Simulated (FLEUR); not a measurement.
## Energy of TlCl along an even scaling of the cell

System: TlCl (2 atoms in the cell).
Method: Kohn-Sham DFT of a periodic cell, LDA, all-electron, no spin polarisation (FLEUR MaX-R8.1 (later development tree)).

The 5 runs differ only in the geometry, by an even scaling of the cell at fixed fractional positions. The structure derives from an entry of the Crystallography Open Database.

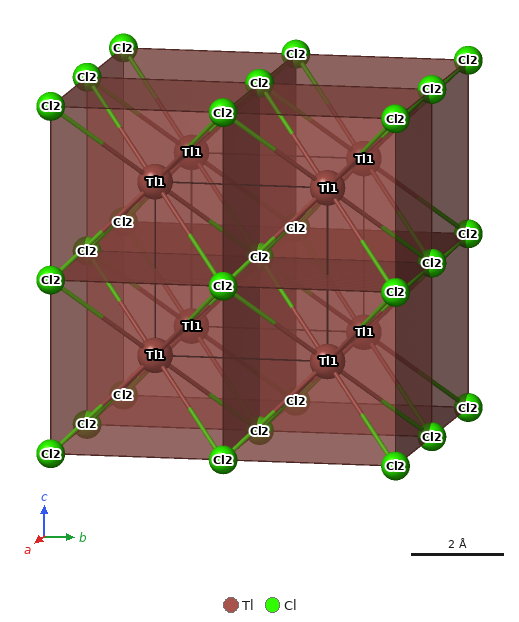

Figure 1. The structure of run 3 (polyhedral view of the cell of the calculation, seen slightly off an axis; polyhedra are completed across the faces of the cell; atoms are numbered from 1 in the order of the input). An atom can appear more than once, as a periodic image.

**Input of run 3**
```
<?xml version="1.0" encoding="UTF-8" standalone="no"?>
<fleurInput fleurInputVersion="0.39">
   <comment>
      TlCl                                                                                                
   </comment>
   <calculationSetup>
      <cutoffs Kmax="4.1" Gmax="12.7" GmaxXC="12.7" numbands="0"/>
      <scfLoop itmax="60" minDistance="0.00001" maxIterBroyd="15" imix="Anderson" alpha="0.05" precondParam="0.0" spinf="2.0" sdNocoIR="T"/>
      <coreElectrons ctail="T" frcor="F" kcrel="0" coretail_lmax="0"/>
      <xcFunctional name="vwn" relativisticCorrections="F"/>
      <magnetism jspins="1"/>
      <soc l_soc="F" theta="0.0" phi="0.0" spav="F"/>
      <expertModes spex="0" secvar="F"/>
      <geometryOptimization l_f="F" forcealpha="1.0" forcemix="BFGS" epsdisp="0.00001" epsforce="0.00001"/>
      <ldaU l_linMix="F" mixParam="0.05" spinf="1.0"/>
   </calculationSetup>
   <cell>
      <bzIntegration valenceElectrons="26.0" mode="hist" fermiSmearingEnergy="0.00183747">
         <kPointListSelection listName="default-1"/>
         <!-- k-points included here -->
         <xi:include xmlns:xi="http://www.w3.org/2001/XInclude" href="kpts.xml"> </xi:include>
      </bzIntegration>
      <!-- symmetry operations included here -->
      <xi:include xmlns:xi="http://www.w3.org/2001/XInclude" href="sym.xml"> </xi:include>
      <bulkLattice scale="1.0">
         <bravaisMatrix>
            <row-1>    7.2452099617163999     0.0000000000000000     0.0000000000000000</row-1>
            <row-2>    0.0000000000000000     7.2452099617163999     0.0000000000000000</row-2>
            <row-3>    0.0000000000000000     0.0000000000000000     7.2452099617163999</row-3>
         </bravaisMatrix>
      </bulkLattice>
   </cell>
   <atomSpecies>
      <species name="Thallium (Tl)" element="Tl" atomicNumber="81">
         <mtSphere radius="2.66" gridPoints="879" logIncrement="0.015"/>
         <atomicCutoffs lmax="10" lnonsphr="10"/>
         <electronConfig flipSpins="F">
            <coreConfig>(1s1/2) (2s1/2) (2p1/2) (2p3/2) (3s1/2) (3p1/2) (3p3/2) (4s1/2) (3d3/2) (3d5/2) (4p1/2) (4p3/2) (4d3/2) (4d5/2) (4f5/2) (4f7/2) (5s1/2)</coreConfig>
            <valenceConfig>(5p1/2) (5p3/2) (6s1/2) (5d3/2) (5d5/2) (6p1/2) (6p3/2)</valenceConfig>
            <stateOccupation state="(6p1/2)" spinUp="0.166667" spinDown="0.166667"/>
            <stateOccupation state="(6p3/2)" spinUp="0.333333" spinDown="0.333333"/>
         </electronConfig>
         <energyParameters s="6" p="6" d="5" f="5"/>
         <lo type="SCLO" l="1" n="5" eDeriv="0"/>
         <lo type="SCLO" l="1" n="5" eDeriv="1"/>
         <lo type="SCLO" l="0" n="6" eDeriv="2"/>
         <lo type="SCLO" l="2" n="5" eDeriv="2"/>
         <lo type="SCLO" l="3" n="5" eDeriv="2"/>
      </species>
      <species name="Chlorine (Cl)" element="Cl" atomicNumber="17">
         <mtSphere radius="2.66" gridPoints="879" logIncrement="0.014"/>
         <atomicCutoffs lmax="10" lnonsphr="10"/>
         <electronConfig flipSpins="F">
            <coreConfig>(1s1/2) (2s1/2) (2p1/2) (2p3/2)</coreConfig>
            <valenceConfig>(3s1/2) (3p1/2) (3p3/2)</valenceConfig>
            <stateOccupation state="(3p1/2)" spinUp="0.833333" spinDown="0.833333"/>
            <stateOccupation state="(3p3/2)" spinUp="1.666667" spinDown="1.666667"/>
         </electronConfig>
         <energyParameters s="3" p="3" d="3" f="4"/>
         <lo type="SCLO" l="0" n="3" eDeriv="2"/>
         <lo type="SCLO" l="1" n="3" eDeriv="2"/>
         <lo type="SCLO" l="2" n="3" eDeriv="2"/>
         <lo type="SCLO" l="3" n="4" eDeriv="2"/>
      </species>
   </atomSpecies>
   <atomGroups>
      <atomGroup species="Thallium (Tl)">
         <relPos label="                   1">.0000000000 .0000000000 .0000000000</relPos>
         <force calculate="T" relaxXYZ="TTT"/>
      </atomGroup>
      <atomGroup species="Chlorine (Cl)">
         <relPos label="                   2">1.000/2.000 1.000/2.000 1.000/2.000</relPos>
         <force calculate="T" relaxXYZ="TTT"/>
      </atomGroup>
   </atomGroups>
   <output dos="F" band="F" slice="F">
      <checks vchk="F" cdinf="F"/>
      <bandDOS minEnergy="-.5*Htr" maxEnergy="0.5*Htr" sigma="0.015" storeEVData="T"/>
      <vacuumDOS vacdos="F" integ="F" star="F" nstars="0" locx1="0.0" locy1="0.0" locx2="0.0" locy2="0.0" nstm="0" tworkf="0.0"/>
      <unfoldingBand unfoldBand="F" supercellX="1" supercellY="1" supercellZ="1"/>
      <plotting iplot="0" polar="F">
         <plot TwoD="T" vec1="  1.0  0.0  0.0" vec2="  0.0  1.0  0.0" vec3="  0.0  0.0  1.0" zero="  0.0  0.0  0.0" file="plot"/>
      </plotting>
      <chargeDensitySlicing numkpt="0" minEigenval="0.0" maxEigenval="0.0" nnne="0" pallst="F"/>
      <specialOutput eonly="F"/>
      <moessbauerParams electricFieldGradient="T" isomerShift="T" coreHyperfine="T" valenceHyperfine="T"/>
      <magneticCircularDichroism mcd="F" energyLo="-10.0" energyUp="0.0"/>
   </output>
  <!-- We include the file relax.xml here to enable relaxations (see documentation) -->
  <xi:include xmlns:xi="http://www.w3.org/2001/XInclude" href="relax.xml"> <xi:fallback/> </xi:include>
</fleurInput>
```

Run 4 has the same physical settings and fractional positions; its lattice vectors (Å) are:
```
   3.884453    0.000000    0.000000
   0.000000    3.884453    0.000000
   0.000000    0.000000    3.884453
```

**Results, with one run withheld**

```tsv
run	volume per atom (Å³)	free energy per atom, from the lowest run given (meV)	gap on the mesh (eV)
1	26.488	0.00	2.29
2	27.052	6.92	2.31
3	28.179	26.13	2.36
4	29.306	?	?
5	29.870	65.16	2.42
```

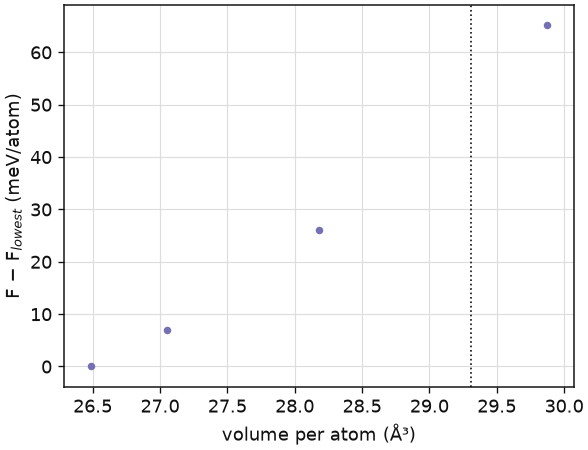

Figure 2. Free energy per atom of the runs given; the dotted line marks run 4.

Estimate the energy of run 4 from the others.

A quadratic polynomial in V^(−2/3) (the Birch–Murnaghan form), fitted to the 4 runs given, misses them by at most 0.05 meV per atom. With x = V^(−2/3) − 0.10884 Å⁻², it reads F = 19.858 − 6976.6 x + 4.327e+05 x² (meV per atom). At run 4 it gives 50.95 meV per atom, and the run itself gives 51.03. The fit has no minimum inside this range. The gap on the mesh goes, without turning, from 2.29 eV in run 1 to 2.42 eV in run 5; run 4 has 2.40 eV. These are gaps of this functional on this mesh, which can miss the band edges; they aren't the measured gap.

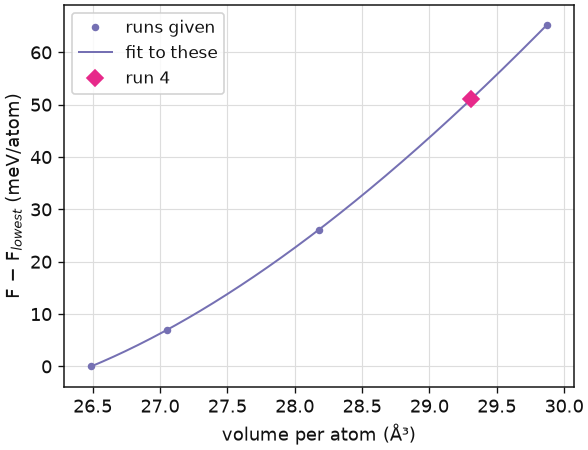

Figure 3. The fit and the withheld run.

**Output (run 4)**
```
Welcome to FLEUR        (www.flapw.de)
      MaX-Release 8.1          (www.max-centre.eu)

 ========== k-point set info ==========
 Selected k-point list: default-1
 k-point list type: mesh
 7 x 7 x 7
 Number of k points: 20

 ------------Calculation Setup---------------------------
 Number of MPI-tasks      :            1
 Number of PE/node        :            1
 Number of OMP-threads    :            1
 Most efficient MPI parallelization for:
           1           2           4           5          10          20
 Additional eigenvalue parallelization possible
 Number of basis functions:          544
 Approximate size of matrices (H+S) per k-point:         0.004 GB
 --------------------------------------------------------

 Iteration:     1   Distance:       8.77257765 me/bohr^3

 Iteration:     2   Distance:       8.03447228 me/bohr^3

 Iteration:     3   Distance:       4.26182422 me/bohr^3

 Iteration:     4   Distance:       2.85580071 me/bohr^3

 Iteration:     5   Distance:       0.76624312 me/bohr^3

 Iteration:     6   Distance:       0.21852559 me/bohr^3

 Iteration:     7   Distance:       0.19508182 me/bohr^3

 Iteration:     8   Distance:       0.02564102 me/bohr^3

 Iteration:     9   Distance:       0.01621642 me/bohr^3

 Iteration:    10   Distance:       0.00756158 me/bohr^3

 Iteration:    11   Distance:       0.00064856 me/bohr^3

 Iteration:    12   Distance:       0.00046509 me/bohr^3

 Iteration:    13   Distance:       0.00011743 me/bohr^3

 Iteration:    14   Distance:       0.00000901 me/bohr^3

 ********************************************************************
 Run finished successfully
 Stop message:
   all done
 ********************************************************************
```

Notes: Spin–orbit coupling is left out, which matters for Tl.

Wall time of the runs with 2 atoms in the input: LDA equation of state (4 runs), 30 to 35 s each on one thread of Intel Xeon Platinum 8259CL (Skylake/Cascade Lake); LDA band structure, 39 s on one thread of Arm Neoverse V1. Launch command of the longest: `inpgen -f crystal.txt -profile fastHighL; fleur_MPI; fleur_MPI (bands)`. This isn't a like-for-like benchmark. The hosts were shared with other jobs.
